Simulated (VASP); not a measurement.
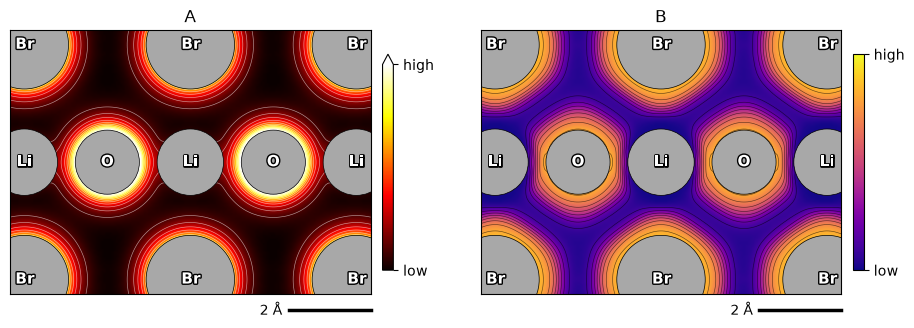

Li3BrO: 2 fields on the (110) plane of the conventional cell, with unlabelled colour scales. Grey discs cover the atomic cores.

Space group Pm-3m; computed pressure about −6 GPa in this cell.

Method: Kohn-Sham DFT of a periodic cell, LDA, VASP PAW LDA potentials, recommended, release 54 in VASP 6.6.1.

Question: The panels show electron localisation function and valence pseudo-density in some order. Assign them.

Answer: Panel A: valence pseudo-density. Panel B: electron localisation function. From the grid: Li–O (2.03 Å): the density is about 0.34 e/Å³ at the midpoint; the ELF peaks at about 0.85 in the valence shell of O, 0.6 Å from its nucleus, and falls to about 0 next to Li (a largely ionic contact). Li–Br (2.87 Å): ρ is about 0.15 e/Å³ halfway; the ELF is about 0.60 at the midpoint (a closed-shell, largely ionic contact).

The LDA single point behind this (5 atoms in its input) took 19 s on one MPI rank of Intel Xeon 6975P-C (Granite Rapids). The host was shared with other jobs, which can slow a run.
